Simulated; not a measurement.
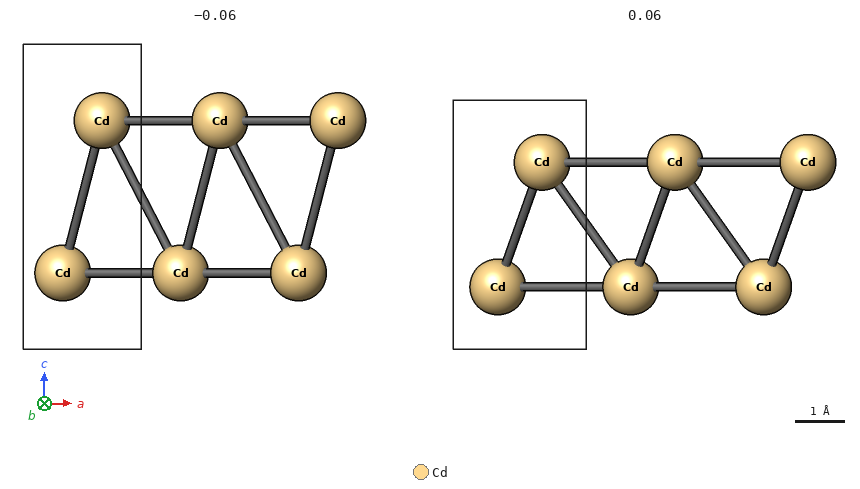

A crystal of Cd (set up in P6_3/mmc), under biaxial strain in the a–b plane (c relaxed, atoms fixed by symmetry), with energies (extrapolated to zero smearing) counted from the relaxed crystal, which is the row at zero. The picture shows the first and the last member. The picture is a ball-and-stick view of the cell of the calculation, repeated 3 × 1 × 1 with one cell outlined, seen along the b axis.

Computed with an electronic-structure code: DFT PBE, scalar-relativistic, plane waves, PAW. Set-up: plane-wave cutoff 420 eV; k-point mesh 21 × 21 × 10; occupations gaussian; smearing width 0.1 eV; no spin polarisation; force threshold 0.008 eV/Å.

```tsv
strain	energy (meV/atom)	a (Å)	c (Å)
−0.06	77.28	2.834	6.346
−0.04	33.51	2.894	6.175
−0.02	8.06	2.955	5.906
0.0	0.00	3.015	5.828
0.02	?	?	?
0.04	9.05	3.135	5.424
0.06	15.11	3.196	5.186
```

**Fill in the missing row.**

A parabola through three neighbouring rows (0.0, 0.04, 0.06) gives, with Lagrange weights, (0.3333)(0.00) + (1.0000)(9.05) + (−0.3333)(15.11) = 4.01 meV/atom. The calculation gives 4.68 meV/atom (a = 3.075 Å, c = 5.634 Å). The estimate is 0.67 meV/atom too low. From the first member to the last: Cd–Cd 3.570 → 3.183 Å, Cd–Cd 2.834 → 3.196 Å.

The whole series:

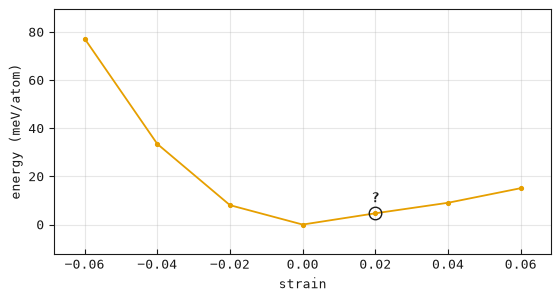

Wall-clock times with 2 atoms in the input, where recorded: PBE single point, 19 s; PBE cell relaxation (6 runs), 78 s to 3.2 min each. They ran on one thread (processor not recorded). Launch command: `dft run input.yaml --threads 1 --pin off --max-ram 1331MiB --backend cpu --events-out ev --progress --plain --runs-dir out`. The times give a sense of scale, and aren't a controlled comparison. The program was a development build.
